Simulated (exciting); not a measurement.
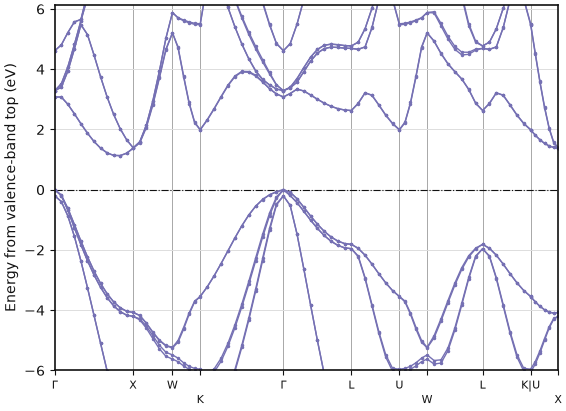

Band structure. Energies are counted from the top of the valence band.

Question: Which Bravais lattice do the labels of the path belong to?

Answer: A face-centred cubic lattice: the path Γ–X–W–K–Γ–L–U–W–L–K|U–X runs through the special points of its Brillouin zone.

System: zincblende BAs, space group F-43m (No. 216), 2 atoms in the primitive cell; cubic a = 4.777 Å.

Level of theory: PBE, all-electron LAPW+lo, shipped species files, valence relativity iora*, spin-orbit coupling, no magnetisation, 7×7×7 k mesh, Fermi-Dirac smearing of 0.05 eV; code exciting sodium.

Question: Read off the fundamental gap and say whether it is direct.

Answer: The bands leave a gap. The gap along this path is 1.13 eV and indirect, from the valence-band top at Γ to the conduction-band bottom between Γ and X; the smallest direct gap is 3.08 eV, at Γ.

Question: How much do the top valence band and the lowest conduction band disperse along the path?

Answer: The top valence band spans 5.2 eV and the lowest conduction band 4.1 eV.

Question: How far under the valence-band top at Γ does the next level lie, and what are the degeneracies?

Answer: The valence-band top at Γ is fourfold; a twofold level follows 0.20 eV lower.

LDA, GGA and most meta-GGA functionals understate gaps.

Time and hardware: the PBE band structure with spin-orbit coupling behind this (2 atoms in its input) needed 4.3 min of wall time on one thread of Arm Neoverse V1. The command was `OMP_NUM_THREADS=1 exciting_smp`. The host was shared, so the time is rough.
